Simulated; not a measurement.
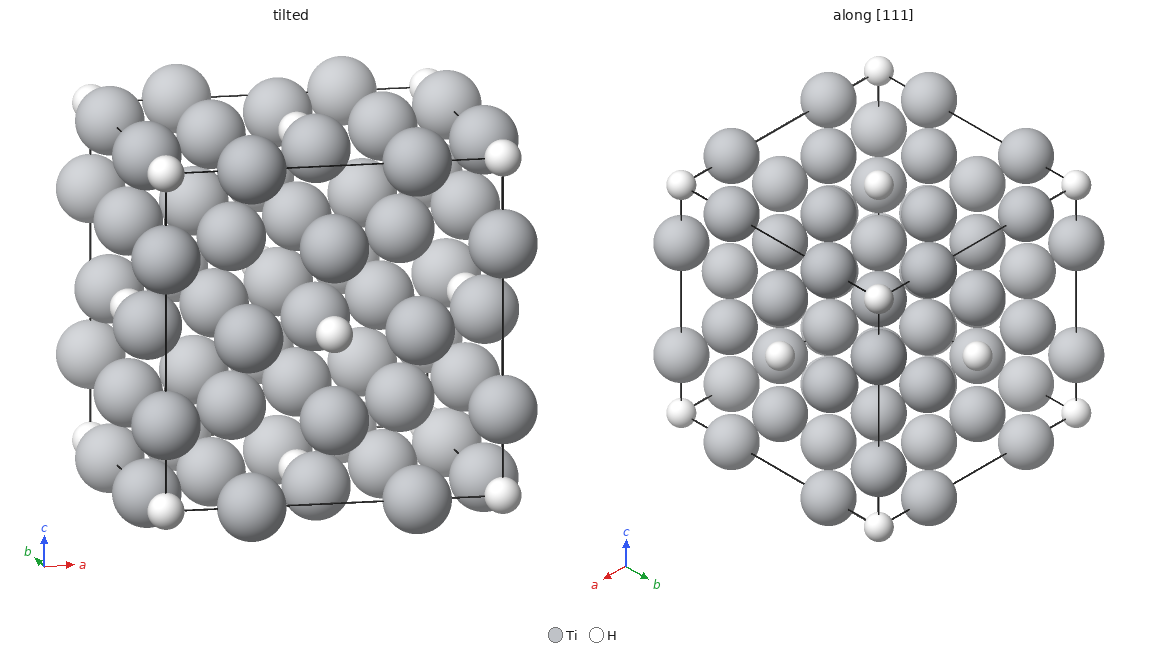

This spheres-only model is shown slightly off an axis and along [111]. Thin lines show the conventional unit cell, with boundary atoms drawn in all their periodic places.

What structure is drawn here?

- The structure is one of Ti₈H.
- It is face-centred cubic, space group Fm-3m (No. 225).
- The cell comprises 4 formula units: 32 Ti, 4 H.

Starting structure: a structure based on an entry of the Crystallography Open Database. This is the structure after a relaxation with the program, DFT PBE, scalar-relativistic, plane waves, PAW.

Run time: the PBE cell relaxation behind this (9 atoms in its input) needed 17 s of wall time on 2 threads of Arm Neoverse V2, with a peak memory of 0.49 GiB. The host was shared, and the program was a development build.
